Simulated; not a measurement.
# A series of single points on CuI2

System: CuI2 (3 atoms in the cell).
Method: Kohn-Sham DFT of a periodic cell, PBE, built-in PAW, no spin polarisation.

The 6 runs differ only in the geometry, by an even scaling of the cell at fixed fractional positions. The structure derives from a Materials Project entry.

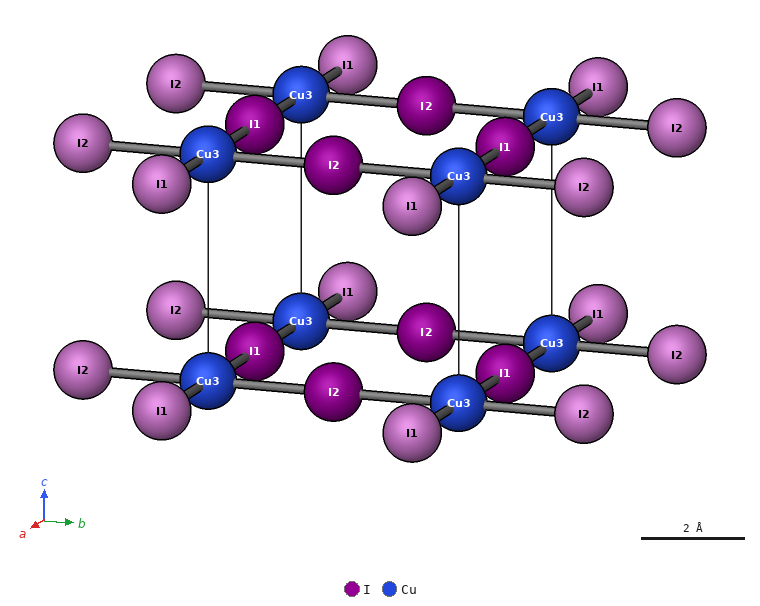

Figure 1. The structure of run 4 (ball-and-stick view of the cell of the calculation, seen slightly off an axis; neighbours outside the cell are drawn fainter; atoms are numbered from 1 in the order of the input).

**Input of run 4**
```yaml
crystal:
  lattice:
    - [5.200384, 0.0, 0.0]
    - [0.0, 5.200384, 0.0]
    - [0.0, 0.0, 4.54417]
  atoms:
    - { symbol: I, position: [0.5, 0.0, 0.0] }
    - { symbol: I, position: [0.0, 0.5, 0.0] }
    - { symbol: Cu, position: [0.0, 0.0, 0.0] }
hamiltonian:
  xc: pbe
  pseudopotentials: { kind: paw }
kpoints:
  mp_grid: { grid: [5, 5, 6] }
scf:
  occupations: { method: fermi_dirac, width: 0.05 }
output:
  forces: true
  stress: true
  eigenvalues: true
```

Command:
```bash
dft run input.yaml --threads 2 --pin off --max-ram 5120MiB --backend cpu --events-out ev --progress --plain --runs-dir out
```

Run 2 differs from it as follows:
```diff
-    - [5.200384, 0.0, 0.0]
-    - [0.0, 5.200384, 0.0]
-    - [0.0, 0.0, 4.54417]
+    - [5.1300999248, 0.0, 0.0]
+    - [0.0, 5.1300999248, 0.0]
+    - [0.0, 0.0, 4.4827547687]
```

**Results, with one run withheld**

```csv
run,volume per atom (Å³),"free energy per atom, from the lowest run given (meV)",pressure (GPa)
1,38.506,29.67,2.76
2,39.326,?,?
3,40.145,8.72,1.39
4,40.964,3.14,0.81
5,41.783,0.33,0.30
6,42.603,0.00,−0.16
```

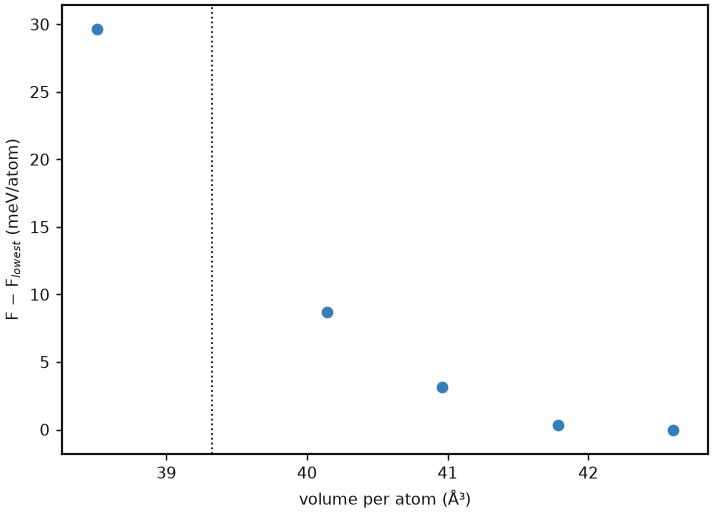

Figure 2. Free energy per atom of the runs given; the dotted line marks run 2.

Fit the runs given and predict run 2.

A cubic polynomial in V^(−2/3) (the Birch–Murnaghan form), fitted to the 5 runs given, misses them by under 0.01 meV per atom. With x = V^(−2/3) − 0.08443 Å⁻², it reads F = 4.2442 + 4275.3 x + 1.0535e+06 x² + 6.384e+06 x³ (meV per atom). At run 2 it gives 17.43 meV per atom, and the run itself gives 17.43. The slope of the fit gives a pressure −dF/dV of 2.03 GPa there, and the run prints 2.03 GPa. The fit has its minimum at 42.307 Å³ per atom, where V d²F/dV² gives 23.2 GPa. Cell shape and fractional positions are held, so this is the stiffness under even scaling; the relaxed bulk modulus wasn't computed and can be far lower in a crystal of layers, chains or molecules like this one.

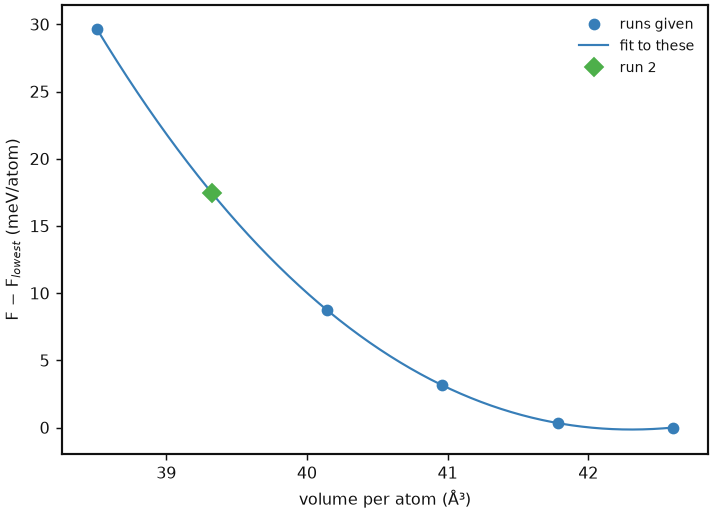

Figure 3. The fit and the withheld run.

**Output, shortened to warnings, some set-up lines, iterations and results (run 2)**
```
Basis set: ecut = 420 eV, 2343 PW (Γ), exchange–correlation on 72×72×60 points (8 copies of the dense FFT grid, shifted against one another)
Symmetry: 16 space group operations
k-points: 24 of 150
Initial density: superposition of atomic densities (neutral atoms: chi_scale 0, normalization atom), corrected by the library's trained network
[...]
SCF iter   1: F=—  HF=-21650.646777 eV  |F-HF|=—  |Δ(HF+E_count)|=         —  Δρ=6.66e-3  dr2=3.67e-2  ethr=1.77e-3  ⟨swp⟩=7.9  Hψ=3624  notcnv=0
SCF iter   2: F=—  HF=-21650.640744 eV  |F-HF|=—  |Δ(HF+E_count)|=   6.03e-3  Δρ=1.89e-3  dr2=7.34e-3  ethr=6.93e-5  ⟨swp⟩=2.0  Hψ=1365  notcnv=0  defer=20
SCF iter   3: F=—  HF=-21650.646091 eV  |F-HF|=—  |Δ(HF+E_count)|=   5.35e-3  Δρ=5.97e-3  dr2=2.65e-2  ethr=1.38e-5  ⟨swp⟩=2.0  Hψ=1496  notcnv=0  defer=20  recentre
SCF iter   4: F=—  HF=-21650.640490 eV  |F-HF|=—  |Δ(HF+E_count)|=   5.60e-3  Δρ=2.15e-3  dr2=4.82e-3  ethr=1.38e-5  ⟨swp⟩=2.0  Hψ=1487  notcnv=0  defer=20
SCF iter   5: F=—  HF=-21650.641001 eV  |F-HF|=—  |Δ(HF+E_count)|=   5.10e-4  Δρ=8.18e-4  dr2=7.24e-4  ethr=9.09e-6  ⟨swp⟩=2.0  Hψ=926  notcnv=0  defer=20
SCF iter   6: F=—  HF=-21650.641078 eV  |F-HF|=—  |Δ(HF+E_count)|=   7.69e-5  Δρ=6.44e-5  dr2=3.07e-6  ethr=1.37e-6  ⟨swp⟩=2.0  Hψ=980  notcnv=0  defer=20
SCF iter   7: F=—  HF=-21650.641071 eV  |F-HF|=—  |Δ(HF+E_count)|=   6.61e-6  Δρ=1.28e-5  dr2=1.52e-7  ethr=5.79e-9  ⟨swp⟩=2.4  Hψ=1151  notcnv=0  defer=20
SCF iter   8: F=-21650.641071 eV  HF=-21650.641071 eV  |F-HF|=2.56e-8  |Δ(HF+E_count)|=   1.39e-7  Δρ=7.31e-6  dr2=4.67e-8  ethr=1.89e-10  ⟨swp⟩=10.1  Hψ=3569  notcnv=0
SCF 1 converged in 8 iterations: F = -21650.641071 eV  dr2 = 4.67e-8
SCF converged after 8 iterations
Free energy (F): -21650.641071 eV
Harris-Foulkes:  -21650.641071 eV  (|F-HF|=2.56e-8)
Internal energy: -21650.611680 eV  (E = F + TS)
E sigma→0 (E₀):  -21650.626376 eV
Entropy (-TS):   -0.029391 eV (-9.797 meV/atom)
Fermi energy:    4.362859 eV
--- Per-component energies (eV) ---
  E_band       = -1398.317861
  E_kinetic    = 677.639430
  E_local      = -11381.535361  (includes V_loc(G=0)·N_el)
  E_nonlocal   = 218.283809
  E_hartree    = 5378.307129
  E_xc         = -343.122522
  E_vxc        = -369.222825  (∫ρ·V_xc dr)
  E_paw        = -11303.617191  (= ΣΔE_a)
  E_vpaw       = -1300.080654  (= ΣTr[D̂ρ^β])
  E_aug_tail   = 0.000312  (compensation charges beyond the density's cutoff)
  E_ewald      = -4896.567285
  E_smearing   = -0.029391  (= −TS)
  E_closure    = 0.000000  (closes the sum)
  Σ components = -21650.641071   (vs F -21650.641071, Δ=0.00e0)
--- Forces (eV/Å), atoms counted from 1 ---
  atom   1  I      0.00000000    -0.00000000     0.00000000
  atom   2  I      0.00000000     0.00000000     0.00000000
  atom   3  Cu     0.00000000     0.00000000     0.00000000
  max |Σ_I F_I| component: 6.00e-29 eV/Å
--- Stress (GPa, compression-positive) ---
        2.747329       0.000000       0.000000
        0.000000       2.747329       0.000000
        0.000000       0.000000       0.608385
  P = ⅓ Tr σ = 2.0343 GPa (20.343 kbar)
```

Notes: The cell holds an odd number of electrons but the run has no spin polarisation.

Cost: 6 timed runs behind this (PBE single point; inputs of 3 atoms) took 2.3 to 2.7 s of wall time each (median 2.5 s), on 2 threads of Intel Xeon at 2.7 GHz. The hosts were shared with other jobs. The program was a development build.
